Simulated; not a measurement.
```
Se Mo
1.0
     3.31893    0.00000    0.00000
    -1.65946    2.87428    0.00000
     0.00000    0.00000   16.46924
Se Mo
2 1
Direct
  0.33333 0.66667 0.89961
  0.33333 0.66667 0.10039
  0.00000 0.00000 0.00000
```

Space group P-6m2; computed without spin polarisation.

Computed with DFT r2SCAN, scalar-relativistic, plane waves, PAW.

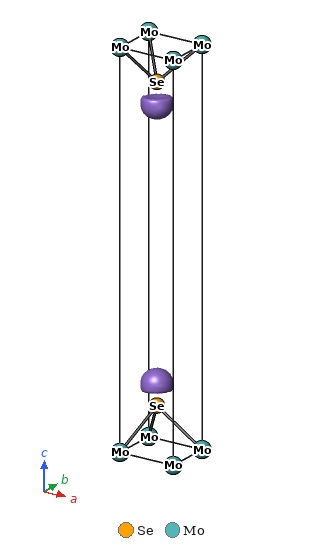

MoSe2. Isosurface of the electron localisation function at 0.85 (purple), seen slightly off an axis. Core shells and regions of very low density are left out. Sticks mark near contacts.

In a PAW calculation such maps are meaningful between the atoms, not at the nuclei.

> Where are the electrons localised?

The ELF exceeds this value in two lobes on Se, pointing away from the bonds (lone pairs), counted in one cell of 3 atoms. Regions shared between cells count once. Along the contacts the grid gives the following. Mo–Se (2.53 Å): the ELF is about 0.50 at the midpoint.

The r2SCAN cell relaxation behind this (3 atoms in its input) took 2.5 min on one thread of Arm Neoverse V2, with a peak memory of 0.73 GiB. The host was shared, so the time is rough. The program was a development build.
